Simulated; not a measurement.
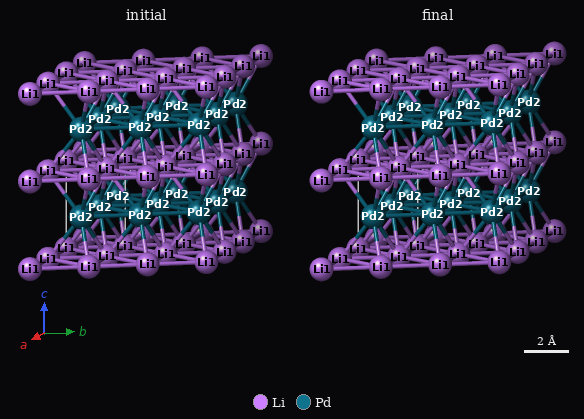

The structure of a crystal of LiPd (set up in P-6m2) before (left) and after (right) a relaxation, at one scale.

A ball-and-stick model of the cell of the calculation, repeated 3 × 3 × 2 with one cell outlined, seen slightly off an axis.

These are results of DFT PBE, scalar-relativistic, plane waves, PAW, not measurements.

Input file:
```yaml
crystal:
  lattice:
    - [2.77622604, 0.0, 0.0]
    - [-1.38811302, 2.40428233, 0.0]
    - [0.0, 0.0, 4.10621691]
  atoms:
    - { symbol: Li, position: [0.0, 0.0, 0.0] }
    - { symbol: Pd, position: [0.33333334, 0.66666669, 0.5] }
basis:
  ecutwfc: 420
kpoints:
  mp_grid: { grid: [24, 24, 14] }
hamiltonian:
  xc: pbe
scf:
  occupations: { method: gaussian, width: 0.1 }
output:
  forces: true
  stress: true
  eigenvalues: true
relax:
  adjacent_minimum: "off"
  f_tol: 0.01
  max_steps: 80
  cell: { stress_tol: 0.05 }
```

Command:
```bash
dft run input.yaml --threads 1 --pin off --max-ram 2048MiB --backend cpu --events-out ev --progress --plain --runs-dir out
```

Question: Summarise the run.

Answer: No atom moves by more than 0.005 Å relative to the cell. Cell: a = b 2.776 → 2.798 Å (+0.8 %), c 4.106 → 4.163 Å (+1.4 %). Volume +3.0 %. Among the contacts that change: Li1–Pd2 2.605 → 2.635 Å, Pd2–Pd2 2.776 → 2.798 Å, Li1–Li1 2.776 → 2.798 Å. The space group stays P-6m2 (No. 187). The energy falls by 3.0 meV per atom in 3 accepted moves (4 points after the start). All forces vanish by symmetry, so only the cell relaxes. The pressure goes from 2.43 to −0.01 GPa. At 1 point the geometry stayed and the basis and grid were re-selected for the new cell (energy shift of 0.1 meV per atom at most each time).

Timing: the PBE cell relaxation behind this (2 atoms in its input) took 53 s (wall time) on one thread of Intel Xeon 6975P-C (Granite Rapids), with a peak memory of 0.57 GiB. The host was shared with other jobs. The program was a development build.
